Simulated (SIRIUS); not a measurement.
# A series of single points on SnSe

System: SnSe (Fm-3m, 2 atoms in the cell).
Method: Kohn-Sham DFT of a periodic cell, PBEsol, dojo-sr-pbesol-0.4.1-standard, no spin polarisation (SIRIUS 7.10.0).

The 7 runs differ only in the geometry, by an even scaling of the cell at fixed fractional positions. The structure derives from an entry of the Crystallography Open Database.

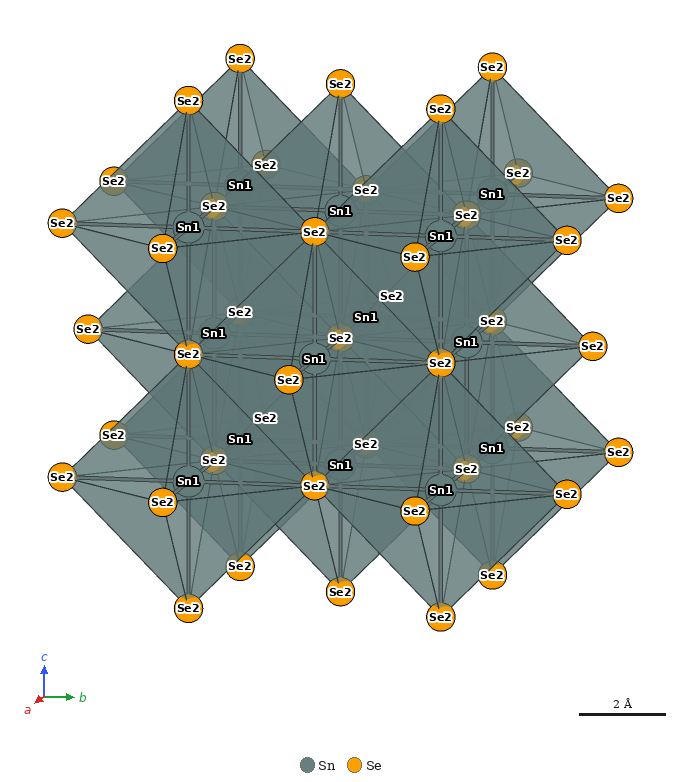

Figure 1. The structure of run 4 (polyhedral view of the cell 4 times as large as that of the calculation, set on its symmetry axes, seen slightly off an axis; polyhedra are completed across the faces of the cell; atoms are numbered from 1 in the order of the input).

**Input of run 4**
```
{
  "control": {
    "processing_unit": "cpu",
    "verbosity": 2,
    "num_bands_to_print": 23,
    "print_forces": true,
    "print_stress": true
  },
  "parameters": {
    "electronic_structure_method": "pseudopotential",
    "xc_functionals": ["XC_GGA_X_PBE_SOL", "XC_GGA_C_PBE_SOL"],
    "gk_cutoff": 9.3,
    "pw_cutoff": 18.6,
    "ngridk": [8, 8, 8],
    "shiftk": [0, 0, 0],
    "smearing": "fermi_dirac",
    "smearing_width": 0.0018374661,
    "num_bands": 23,
    "num_mag_dims": 0,
    "num_dft_iter": 100,
    "energy_tol": 1e-08,
    "density_tol": 1e-06
  },
  "iterative_solver": {
    "type": "davidson",
    "min_tolerance": 1e-09,
    "tolerance_scale": [0.1, 0.25]
  },
  "mixer": {
    "type": "anderson",
    "beta": 0.7,
    "max_history": 8
  },
  "settings": {
    "tol_ne": 1e-10,
    "pseudo_grid_cutoff": 6.5
  },
  "unit_cell": {
    "lattice_vectors": [
      [0.0, 0.707106781187, 0.707106781187],
      [0.707106781187, 0.0, 0.707106781187],
      [0.707106781187, 0.707106781187, 0.0]
    ],
    "lattice_vectors_scale": 8.044153707,
    "atom_coordinate_units": "lattice",
    "atom_types": ["Sn", "Se"],
    "atom_files": {
      "Se": "Se.json",
      "Sn": "Sn.json"
    },
    "atoms": {
      "Sn": [
        [0.0, 0.0, 0.0]
      ],
      "Se": [
        [0.5, 0.5, 0.5]
      ]
    }
  }
}
```

Command:
```bash
upf_to_json Se.upf
upf_to_json Sn.upf
OMP_NUM_THREADS=1 sirius.scf --input=sirius.json --output=out.json --task=0
```

Lattice vectors (Å) and fractional positions of run 4:
```
   0.000000    3.010000    3.010000
   3.010000    0.000000    3.010000
   3.010000    3.010000    0.000000
Sn  0.000000  0.000000  0.000000
Se  0.500000  0.500000  0.500000
```

Run 5 has the same physical settings and fractional positions; its lattice vectors (Å) are:
```
   0.000000    3.029934    3.029934
   3.029934    0.000000    3.029934
   3.029934    3.029934    0.000000
```

**Results, with one run withheld**

| run | volume per atom (Å³) | free energy per atom, from the lowest run given (meV) | pressure (GPa) | gap on the mesh (eV) |
| --- | --- | --- | --- | --- |
| 1 | 25.635 | 2.91 | 1.49 | 0.77 |
| 2 | 26.180 | 0.00 | 0.23 | 0.75 |
| 3 | 26.725 | 1.16 | −0.90 | 0.72 |
| 4 | 27.271 | 5.97 | −1.91 | 0.64 |
| 5 | 27.816 | ? | ? | ? |
| 6 | 28.362 | 25.01 | −3.63 | 0.48 |
| 7 | 28.907 | 38.61 | −4.35 | 0.40 |

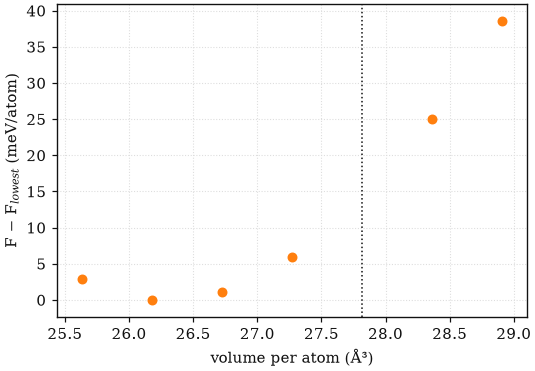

Figure 2. Free energy per atom of the runs given; the dotted line marks run 5.

Fit the runs given and predict run 5.

A cubic polynomial in V^(−2/3) (the Birch–Murnaghan form), fitted to the 6 runs given, misses them by at most 0.01 meV per atom. With x = V^(−2/3) − 0.11073 Å⁻², it reads F = 4.495 − 3839.1 x + 8.0346e+05 x² + 1.1687e+06 x³ (meV per atom). At run 5 it gives 14.02 meV per atom, and the run itself gives 14.03. The slope of the fit gives a pressure −dF/dV of −2.81 GPa there, and the run prints −2.82 GPa. The fit has its minimum at 26.289 Å³ per atom, where V d²F/dV² gives 56.3 GPa: the bulk modulus at this level, since symmetry fixes the shape and the positions. The gap on the mesh goes, without turning, from 0.77 eV in run 1 to 0.40 eV in run 7; run 5 has 0.56 eV. These are gaps of this functional on this mesh, which can miss the band edges; they aren't the measured gap.

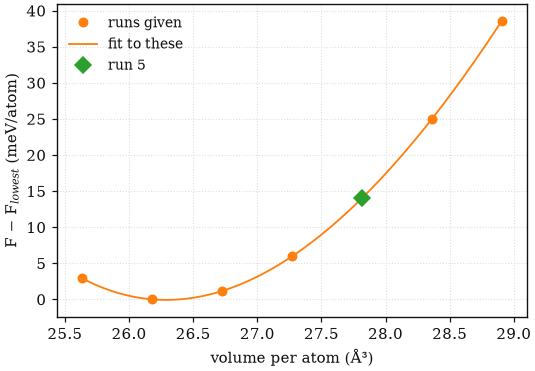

Figure 3. The fit and the withheld run.

**Some lines of the output (run 5)**
```
[...]
[find] Free energy (E-TS)             :    -199.77115887 (Ha),    -399.54231773 (Ry)
[find] band gap (eV)                  :       0.55893970
[find] Efermi                         :       0.33931643
[find] Total energy                   :    -199.77115682 (Ha),    -399.54231364 (Ry)
[find] Free energy (E-TS)             :    -199.77115888 (Ha),    -399.54231775 (Ry)
[find] band gap (eV)                  :       0.55908686
[find] Efermi                         :       0.33932065
[find] Free energy (E-TS)             :    -199.77115888 (Ha),    -399.54231776 (Ry)
[find] band gap (eV)                  :       0.55910305
[find] Efermi                         :       0.33932198
[find] band gap (eV)                  :       0.55909718
[find] Efermi                         :       0.33932160
[find] band gap (eV)                  :       0.55909928
[find] Efermi                         :       0.33932167
```

Run times: 7 timed runs behind this (PBEsol single point; inputs of 2 atoms) needed 79 to 93 s of wall time each (median 83 s), on one thread of Arm Neoverse V1. The hosts were shared, so the times are rough.
